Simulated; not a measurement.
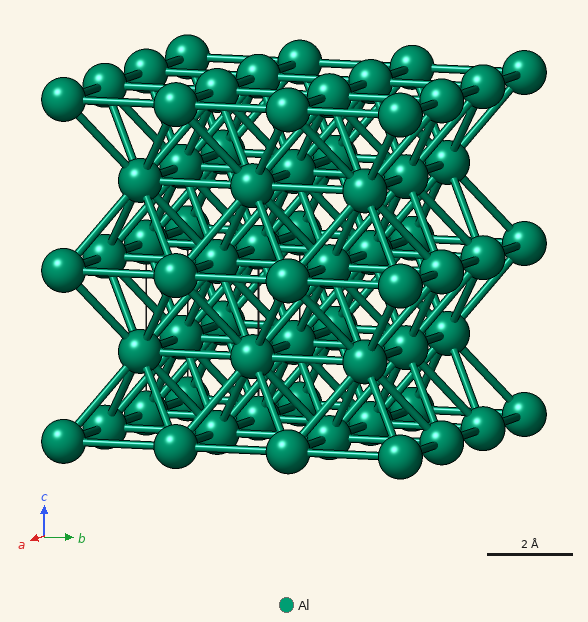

Figure 1. The structure as given in the input (ball-and-stick view of the cell of the calculation, repeated 3 × 3 × 2, seen slightly off an axis). An atom can appear more than once, as a periodic image.

**Run report: Al, geometry relaxation**

Al (I4/mmm, 2 atoms in the cell), computed with DFT PBE, scalar-relativistic, plane waves, PAW, no spin polarisation.

The structure derives from a Materials Project entry. It belongs to a series of runs on one base structure; here: uniaxial strain along c, a, b and atoms relaxed: +1.5 %.

**Input file**
```yaml
crystal:
  lattice:
    - [2.0132324215, 2.0132324215, 0.0]
    - [-2.0132324215, 2.0132324215, 0.0]
    - [0.0, 0.0, 4.1022452352]
  atoms:
    - { symbol: Al, position: [0.0, 0.0, 0.0] }
    - { symbol: Al, position: [0.5, 0.5, 0.5] }
basis:
  ecutwfc: 420
kpoints:
  mp_grid: { grid: [18, 18, 14] }
hamiltonian:
  xc: pbe
scf:
  occupations: { method: gaussian, width: 0.1 }
output:
  forces: true
  stress: true
  eigenvalues: true
relax:
  adjacent_minimum: "off"
  f_tol: 0.008
  max_steps: 40
  cell: { stress_tol: 0.015, fix: [c, angles] }
```

Run on 1 thread of Intel Xeon (Granite Rapids), 32 GiB of memory available, shared host.

Run as:
```bash
dft run input.yaml --threads 1 --pin off --max-ram 2560MiB --backend cpu --events-out ev --progress --plain --runs-dir out
```

**What the program printed**
```
Engine: dft, x86_64-unknown-linux-gnu
Pseudopotentials: kind: paw
Pseudopotential: Al, paw, valence charge 3, recommended cutoff 420 eV (normal), Al.paw
Functional definition: PBE
  parameter kappa = 0.804
  parameter beta = 0.06672455060314922
  exchange = pbe_x(kappa = kappa, mu = beta*pi^2/3)
  correlation = pbe_c(beta = beta)
Crystal: 2 atoms, lattice volume = 33.254 Å³
Basis set: ecut = 420 eV, 673 PW (Γ), exchange–correlation on 40×40×60 points (8 copies of the dense FFT grid, shifted against one another)
Bands: 7, of which v1, the nominal top of the filled ones, is band 3 counted from 1 (2 counted from 0)
Symmetry: 32 space group operations
Space group: I4/mmm (ITA 139), of the structure as read, at distance tolerance 3.2e-5 Å
k-points: 440 of 4536
Non-local potential: Al, projectors of the file, l = 0: 2, l = 1: 2, l = 2: 1
PAW form: soft (Blöchl's): semilocal exchange-correlation on the pseudo side does not see the compensation charge
PAW one-centre angular grid: Al, 110 points (default); XC on 64 Gauss nodes
Initial density: superposition of atomic densities (neutral atoms: chi_scale 0, normalization atom), corrected by the library's trained network
Initial wavefunctions: pseudopotential atomic-orbital guess
Functional: x = pbe(κ = 0.804, μ = 0.2195149727645171), c = pbe(β = 0.06672455060314922)
SCF iter   1: F=—  HF=-1075.004488 eV  |F-HF|=—  |Δ(HF+E_count)|=         —  Δρ=4.54e-4  dr2=1.85e-5  ethr=1.77e-3  ⟨swp⟩=5.1  Hψ=24616  notcnv=0
preconditioner: auto → none  [metal: Δε(μ)=0.025 eV  Ē_g=8.953 eV  σ=0.100 eV  W_gap=0.14  n_scr=2 (ndim 8)  ℏωp=15.8 eV  f_vac=0.000  D(μ)=0.83/eV (n_scr^D=2)  sad-step TF]
SCF iter   2: F=—  HF=-1075.004728 eV  |F-HF|=—  |Δ(HF+E_count)|=   2.40e-4  Δρ=2.57e-4  dr2=6.71e-6  ethr=3.08e-7  ⟨swp⟩=1.9  Hψ=7291  notcnv=0
iter 3 did not close the SCF: its close was put off for the readings that it lacked (scf_convergence_deferred on its scf_iter line)
SCF iter   3: F=-1075.004751 eV  HF=-1075.004751 eV  |F-HF|=1.34e-8  |Δ(HF+E_count)|=   2.33e-5  Δρ=1.55e-5  dr2=5.37e-8  ethr=1.12e-7  ⟨swp⟩=2.0  Hψ=4317  notcnv=0
iter 4 did not close the SCF: its close was put off for the readings that it lacked (scf_convergence_deferred on its scf_iter line)
SCF iter   4: F=-1075.004751 eV  HF=-1075.004751 eV  |F-HF|=1.34e-9  |Δ(HF+E_count)|=   9.33e-9  Δρ=5.01e-6  dr2=4.22e-9  ethr=8.95e-10  ⟨swp⟩=2.0  Hψ=4318  notcnv=0
iter 5 did not close the SCF: its close was put off for the readings that it lacked (scf_convergence_deferred on its scf_iter line)
SCF iter   5: F=-1075.004751 eV  HF=-1075.004751 eV  |F-HF|=2.82e-11  |Δ(HF+E_count)|=   1.73e-9  Δρ=3.63e-7  dr2=4.74e-11  ethr=7.03e-11  ⟨swp⟩=2.2  Hψ=4357  notcnv=0
SCF iter   6: F=-1075.004751 eV  HF=-1075.004751 eV  |F-HF|=9.09e-13  |Δ(HF+E_count)|=  2.43e-11  Δρ=6.32e-8  dr2=1.37e-12  ethr=1.00e-12  ⟨swp⟩=1.5  Hψ=8830  notcnv=0
SCF 1 converged in 6 iterations: F = -1075.004751 eV  dr2 = 1.37e-12
  greatest PAW one-centre occupation: 0.446 electrons in one spin orbital (limit 2), on the Al atom at site 1 (counted from 0), in its partial waves of l = 0
relax step   1: F+E_penalty+E_count = -1075.00475149 eV  Δ(F+E_penalty+E_count) = +0.000e0 eV  max|allowed force component| = 4.237e-33 eV/Å  Δτ_max = 0.0000 Å  P = -0.655 GPa  Ω = 33.254 Å³  fix = [c, alpha, beta, gamma]  reactions: c -1.501 GPa  (6 SCF iters, dr2 threshold 1.00e-7 eV, accepted)
Crystal: 2 atoms, lattice volume = 33.158 Å³
Initial density: handed on by an earlier stage of this run
Initial wavefunctions: those handed on with the density
iter 1 solved again at ethr=2.66e-8 eV; its pass at ethr=3.10e-3 eV (dr2=1.59e-6 eV) is discarded
SCF iter   1: F=—  HF=-1075.004732 eV  |F-HF|=—  |Δ(HF+E_count)|=         —  Δρ=7.61e-5  dr2=1.91e-6  ethr=2.66e-8  ⟨swp⟩=2.0  Hψ=27263  notcnv=0
preconditioner: auto → none  [metal: Δε(μ)=0.004 eV  Ē_g=8.970 eV  σ=0.100 eV  W_gap=0.02  n_scr=2 (ndim 8)  ℏωp=15.8 eV  f_vac=0.000  D(μ)=0.83/eV (n_scr^D=2)]
SCF iter   2: F=—  HF=-1075.004853 eV  |F-HF|=—  |Δ(HF+E_count)|=   1.21e-4  Δρ=3.79e-5  dr2=4.66e-7  ethr=2.66e-8  ⟨swp⟩=2.0  Hψ=4255  notcnv=0
SCF iter   3: F=-1075.004852 eV  HF=-1075.004852 eV  |F-HF|=1.32e-10  |Δ(HF+E_count)|=   5.52e-7  Δρ=8.64e-7  dr2=1.27e-10  ethr=2.25e-9  ⟨swp⟩=4.4  Hψ=15212  notcnv=0
SCF 2 converged in 3 iterations: F = -1075.004852 eV  dr2 = 1.27e-10
relax step   2: F+E_penalty+E_count = -1075.00485213 eV  Δ(F+E_penalty+E_count) = -1.006e-4 eV  max|allowed force component| = 2.927e-32 eV/Å  Δτ_max = 0.0000 Å  P = -0.431 GPa  Ω = 33.158 Å³  energy of the carried Pulay correction = +4.285e-5 eV  fix = [c, alpha, beta, gamma]  reactions: c -1.375 GPa  (3 SCF iters, dr2 threshold 1.35e-7 eV, accepted)
Crystal: 2 atoms, lattice volume = 33.172 Å³
iter 1 solved again at ethr=6.60e-10 eV; its pass at ethr=3.10e-3 eV (dr2=3.96e-8 eV) is discarded
SCF iter   1: F=—  HF=-1075.004725 eV  |F-HF|=—  |Δ(HF+E_count)|=         —  Δρ=1.23e-5  dr2=4.77e-8  ethr=6.60e-10  ⟨swp⟩=2.0  Hψ=27265  notcnv=0
preconditioner: auto → none  [metal: Δε(μ)=0.007 eV  Ē_g=8.967 eV  σ=0.100 eV  W_gap=0.04  n_scr=2 (ndim 8)  ℏωp=15.8 eV  f_vac=0.000  D(μ)=0.83/eV (n_scr^D=2)]
SCF iter   2: F=—  HF=-1075.004848 eV  |F-HF|=—  |Δ(HF+E_count)|=   1.23e-4  Δρ=5.43e-6  dr2=9.80e-9  ethr=6.60e-10  ⟨swp⟩=2.0  Hψ=4451  notcnv=0
SCF iter   3: F=-1075.004848 eV  HF=-1075.004848 eV  |F-HF|=9.75e-11  |Δ(HF+E_count)|=   1.29e-8  Δρ=8.96e-7  dr2=1.27e-10  ethr=6.76e-11  ⟨swp⟩=3.2  Hψ=7215  notcnv=0
SCF 3 converged in 3 iterations: F = -1075.004848 eV  dr2 = 1.27e-10
relax step   3: F+E_penalty+E_count = -1075.00484756 eV  Δ(F+E_penalty+E_count) = +4.564e-6 eV  max|allowed force component| = 5.855e-32 eV/Å  Δτ_max = 0.0000 Å  P = -0.465 GPa  Ω = 33.172 Å³  energy of the carried Pulay correction = +3.652e-5 eV  fix = [c, alpha, beta, gamma]  reactions: c -1.394 GPa  (3 SCF iters, dr2 threshold 4.06e-9 eV, accepted)
Initial wavefunctions: pseudopotential atomic-orbital guess (no wavefunctions were taken with the density)
iter 1 solved again at ethr=2.79e-9 eV; its pass at ethr=3.10e-3 eV (dr2=1.67e-7 eV) is discarded
SCF iter   1: F=—  HF=-1075.004686 eV  |F-HF|=—  |Δ(HF+E_count)|=         —  Δρ=4.05e-6  dr2=1.45e-9  ethr=2.79e-9  ⟨swp⟩=3.1  Hψ=34051  notcnv=0
SCF iter   2: F=—  HF=-1075.004809 eV  |F-HF|=—  |Δ(HF+E_count)|=   1.23e-4  Δρ=1.26e-6  dr2=8.73e-11  ethr=2.42e-11  ⟨swp⟩=3.1  Hψ=5741  notcnv=0
SCF iter   3: F=—  HF=-1075.004809 eV  |F-HF|=—  |Δ(HF+E_count)|=  3.33e-10  Δρ=7.43e-7  dr2=2.77e-11  ethr=1.46e-12  ⟨swp⟩=1.4  Hψ=3519  notcnv=0
SCF iter   4: F=-1075.004809 eV  HF=-1075.004809 eV  |F-HF|=0.00e0  |Δ(HF+E_count)|=  1.86e-10  Δρ=2.83e-8  dr2=1.63e-13  ethr=1.00e-12  ⟨swp⟩=3.0  Hψ=11417  notcnv=0
SCF 4 converged in 4 iterations: F = -1075.004809 eV  dr2 = 1.63e-13
relax step   4: F+E_penalty+E_count = -1075.00480891 eV  Δ(F+E_penalty+E_count) = +3.865e-5 eV  max|allowed force component| = 5.084e-32 eV/Å  Δτ_max = 0.0000 Å  P = -0.466 GPa  Ω = 33.172 Å³  fix = [c, alpha, beta, gamma]  reactions: c -1.394 GPa  stress off target by 2.32e-3 GPa on what of the cell is left free  SCF on the basis re-selected at this cell (its energy is not comparable with the rows above)  (4 SCF iters)
```

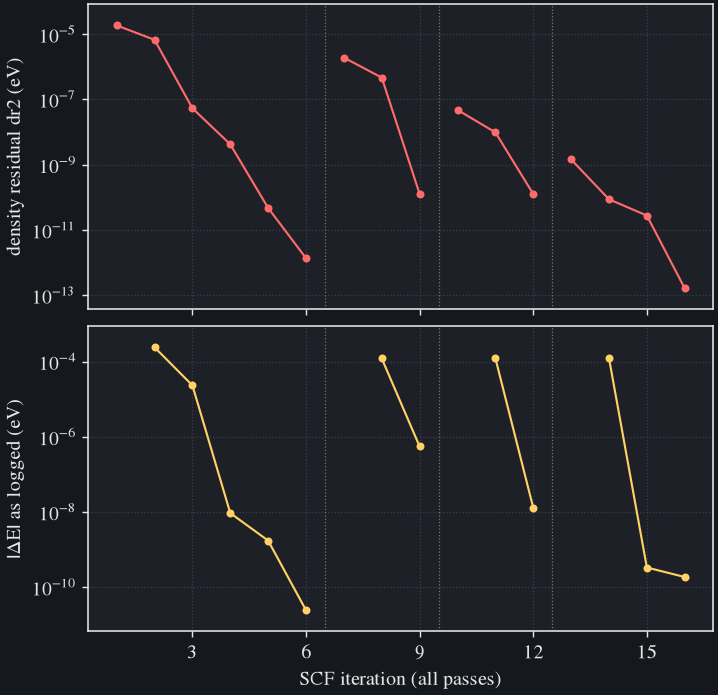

Figure 2. Convergence of the self-consistent field: density residual dr2 and size of the energy change against the SCF iteration. The dotted lines part the SCF passes of the relaxation: geometry steps, rejected trials and re-solves on a re-selected basis. The passes take 6, 3, 3 and 4 iterations.

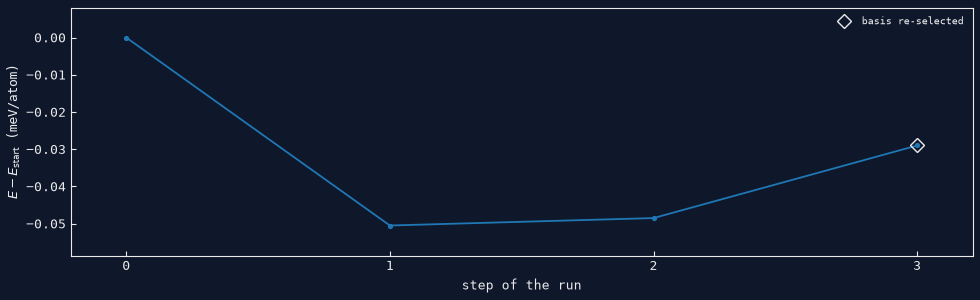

Figure 3. Progress of the relaxation, step by step (the first geometry is step 0 here and step 1 in the log). Over 2 geometry steps the energy falls by next to nothing (0.0 meV per atom). All forces vanish by symmetry, so only the cell relaxes. Pressure: −0.65 GPa at the start and −0.47 GPa at the end. The atoms keep their places relative to the cell (all moves are under 0.005 Å). Cell: a = b 2.847 → 2.844 Å (−0.1 %), c stays at 4.102 Å. Volume −0.2 %. The space group, which depends on the tolerance, stays I4/mmm (No. 139). A last SCF at the same geometry on a re-selected plane-wave basis shifts the energy by +0.0 meV per atom. (Atoms are counted from 1 in the order of the input.)

```
basis re-selected at this cell: Δ(F+E_penalty+E_count) = +3.865e-5 eV, ΔP = -0.002 GPa vs the last step (what re-selecting the basis moved, of the pressure what is left beyond the Pulay correction that the steps carried, after the strain that the cell walked since its last selection, with what the two solves' SCF thresholds leave and, on support functions, any second-order correction that the steps lacked; it is no measure of the basis error at this ecutwfc). This SCF's stress stands 2.32e-3 GPa from its target on what of the cell is left free (relax.cell.stress_tol is 1.50e-2 GPa) and its largest allowed force component is 5.08e-32 eV/Å (relax.f_tol is 8.00e-3 eV/Å): within both
SCF converged after 4 iterations
Free energy (F): -1075.004809 eV
Harris-Foulkes:  -1075.004809 eV  (|F-HF|=0.00e0)
Internal energy: -1075.000660 eV  (E = F + TS)
E sigma→0 (E₀):  -1075.002735 eV
Entropy (-TS):   -0.004149 eV (-2.074 meV/atom)
Fermi energy:    7.899658 eV
--- Per-component energies (eV) ---
  E_band       = 20.901804
  E_kinetic    = 45.376801
  E_local      = 19.637239  (includes V_loc(G=0)·N_el)
  E_nonlocal   = 20.598515
  E_hartree    = 0.206266
  E_xc         = -79.391949
  E_vxc        = -57.821577  (∫ρ·V_xc dr)
  E_paw        = -934.652785  (= ΣΔE_a)
  E_vpaw       = -7.301701  (= ΣTr[D̂ρ^β])
  E_aug_tail   = -0.000004  (compensation charges beyond the density's cutoff)
  E_ewald      = -146.774743
  E_smearing   = -0.004149  (= −TS)
  E_closure    = 0.000000  (closes the sum)
  Σ components = -1075.004809   (vs F -1075.004809, Δ=0.00e0)
--- Forces (eV/Å), atoms counted from 1 ---
  atom   1  Al    -0.00000000    -0.00000000     0.00000000
  atom   2  Al    -0.00000000    -0.00000000     0.00000000
  max |Σ_I F_I| component: 3.91e-31 eV/Å
--- Stress (GPa, compression-positive) ---
       -0.002324       0.000000       0.000000
       -0.000000      -0.002324       0.000000
        0.000000       0.000000      -1.394399
  P = ⅓ Tr σ = -0.4663 GPa (-4.663 kbar)
--- Band table (eV; the first three rows and the last of 440) ---
  k-point 0: bands = ["-3.2010", "4.7981", "6.0163", "13.2642", "13.7085", "13.7085", "17.1409"]
  k-point 1: bands = ["-3.1562", "4.1022", "6.7902", "13.3082", "13.7464", "13.7464", "17.1820"]
  k-point 2: bands = ["-3.0217", "3.0920", "8.0340", "13.4403", "13.8601", "13.8601", "17.3048"]
  k-point 439: bands = ["7.0919", "7.0919", "7.0919", "7.0919", "8.1423", "8.1423", "9.0530"]
--- Relaxed structure (3 steps of the walk, 3 accepted, 1 SCFs on fresh bases) ---
  F+E_penalty+E_count = -1075.00480891 eV   max|allowed force component| = 5.084e-32 eV/Å   (the final SCF, on the basis selected at the relaxed cell)
  cell:  # Å, volume = 33.1718 Å³
    - [2.0107525536907636, 2.0107525536907636, 0.0]
    - [-2.0107525536907636, 2.0107525536907636, 0.0]
    - [0.0, 0.0, 4.1022452352]
  atoms:
    - { symbol: Al, position: [0.0, 0.0, 0.0] }
    - { symbol: Al, position: [0.5, 0.5, 0.5] }
```

**Trajectory as extended XYZ (Å, eV, eV/Å), 4 frames, from step=1 to step=4**
```
2
Lattice="2.0132 2.0132 0.0000 -2.0132 2.0132 0.0000 0.0000 0.0000 4.1022" Properties=species:S:1:pos:R:3:forces:R:3 step=1 energy=-1075.00475 pressure_GPa=-0.65
Al    0.0000    0.0000    0.0000    0.0000   0.0000   0.0000
Al    0.0000    2.0132    2.0511    0.0000   0.0000   0.0000
2
Lattice="2.0103 2.0103 0.0000 -2.0103 2.0103 0.0000 0.0000 0.0000 4.1022" Properties=species:S:1:pos:R:3:forces:R:3 step=2 energy=-1075.00485 pressure_GPa=-0.43
Al    0.0000    0.0000    0.0000    0.0000   0.0000   0.0000
Al    0.0000    2.0103    2.0511    0.0000   0.0000   0.0000
2
Lattice="2.0108 2.0108 0.0000 -2.0108 2.0108 0.0000 0.0000 0.0000 4.1022" Properties=species:S:1:pos:R:3:forces:R:3 step=3 energy=-1075.00485 pressure_GPa=-0.46
Al    0.0000    0.0000    0.0000    0.0000   0.0000   0.0000
Al    0.0000    2.0108    2.0511    0.0000   0.0000   0.0000
2
Lattice="2.0108 2.0108 0.0000 -2.0108 2.0108 0.0000 0.0000 0.0000 4.1022" Properties=species:S:1:pos:R:3:forces:R:3 step=4 energy=-1075.00481 pressure_GPa=-0.47
Al    0.0000    0.0000    0.0000    0.0000   0.0000   0.0000
Al    0.0000    2.0108    2.0511    0.0000   0.0000   0.0000
```

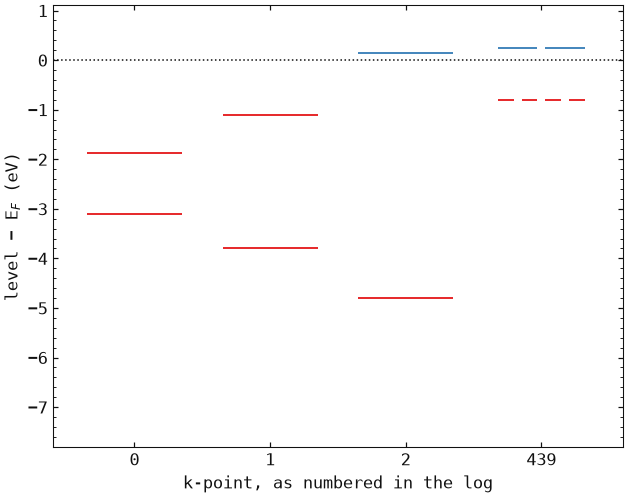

Figure 4. Kohn–Sham levels near the Fermi level (dotted) at the few k-points that the log prints; levels within 0.02 eV of each other stand side by side. The system is metallic on the full mesh.

**Results in brief**

```csv
quantity,value
outcome,converged
space group (tolerance 0.01 Å),I4/mmm (139)
electrons treated,6
free energy,−1075.0048 eV
Fermi energy,7.900 eV
gap on the k-point mesh,none (metallic)
pressure,−0.47 GPa
final volume,33.17 Å³
largest force (length of the vector) at the end,under 0.001 eV/Å
final cell,"a = 2.844 Å, b = 2.844 Å, c = 4.102 Å, α = 90.00°, β = 90.00°, γ = 90.00°"
wall time,12 s
peak memory,0.48 GiB
```
